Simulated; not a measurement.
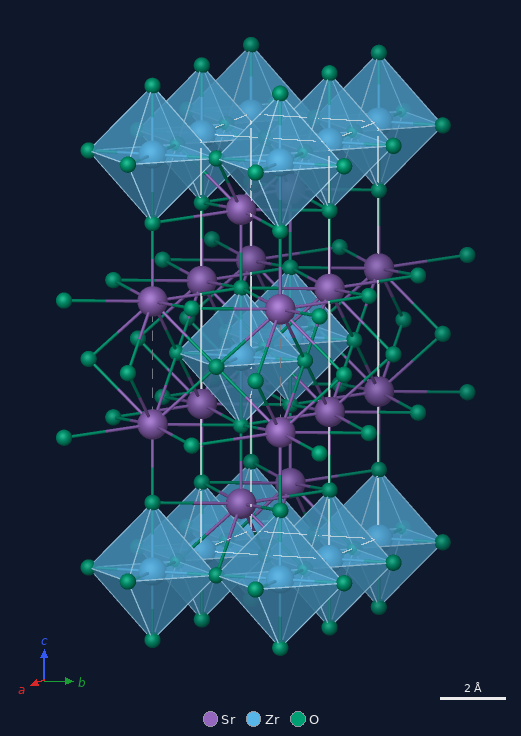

Shown here is a polyhedral view of the crystal, taken slightly off an axis. The conventional unit cell (solid box) is repeated to 2×1×1 cells. A few atoms beyond the faces are included.

Edges and angles: a = 4.23 Å, b = 4.23 Å, c = 13.06 Å, α = 90.00°, β = 90.00°, γ = 90.00°.

The bonds drawn are O–Sr up to 3.35 Å, O–Zr up to 2.69 Å (cut-off distances).

The composition is Sr2ZrO4.

### State the lattice type.

Body-centred tetragonal.

### Determine the space group.

I4/mmm (No. 139), with Sr on 4e, Zr on 2a, O on 4e and O on 4c.

### What does the coordination shell of Sr look like?

Nine O at about 2.5 to 3.0 Å.

### What lies around Zr?

Each Zr has six O in an octahedral arrangement at about 2.1 Å.

### Does the bonding give isolated units, chains, sheets or a framework?

With all bonds counted the structure is a three-dimensional framework. Leaving out the bonds to Sr, what remains is ZrO4 layers parallel to (001).

### What are the polyhedra, and do they share corners, edges or faces?

The polyhedra are ZrO6 octahedra; they share corners.

It derives from a structure listed in the Materials Project. The cell was then strained or its atoms displaced on purpose. It was set up as input for a calculation with the program.

Timing: a run of the PBE fixed-volume relaxation behind this (7 atoms in its input) was stopped at its time limit after 1.9 min of wall time on one thread of Arm Neoverse V1, with a peak memory of 0.5 GiB. Command: `dft run input.yaml --threads 1 --pin off --max-ram 2560MiB --backend cpu --events-out ev --progress --plain --runs-dir out`. The host was shared with other jobs. The program was a development build.
